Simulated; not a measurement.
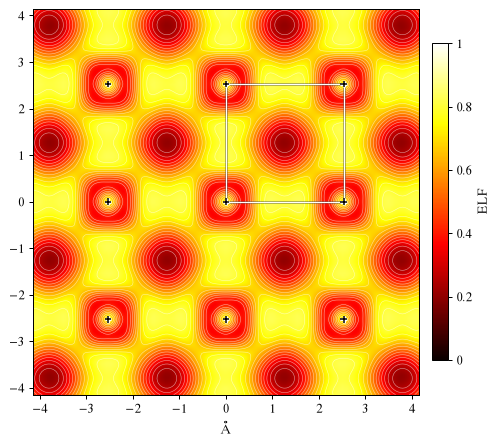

The electron localisation function on a plane through atoms (crosses mark nuclei in the plane).

The calculation used an electronic-structure code, Kohn-Sham DFT of a periodic cell, HSE06 form with a typed share of exact exchange, built-in PAW.

Candidates:
A. Si, a = 2.53 Å, b = 2.53 Å, c = 2.53 Å, α = 90.00°, β = 90.00°, γ = 90.00°. Space group Pm-3m; a generated structure, not necessarily the stable one.
B. As, a = 2.70 Å, b = 2.70 Å, c = 5.41 Å, α = 90.00°, β = 90.00°, γ = 90.00°. Space group P-1; a cell that goes back to a database of computed crystals (as listed there, or changed since), not necessarily the ambient phase.

**Which system is this?**

Candidate A: Si on the (010) plane of the conventional cell, which holds Si. Si–Si (2.53 Å): the ELF peaks at about 0.85 between the atoms.

Run times: of two timed runs behind this, the shorter took 5.8 s of wall time and the longer 10 s, on one NVIDIA H100 GPU, with 2 threads of AMD EPYC 7R13 (Zen 3). The hosts were shared with other jobs. The program was a development build.
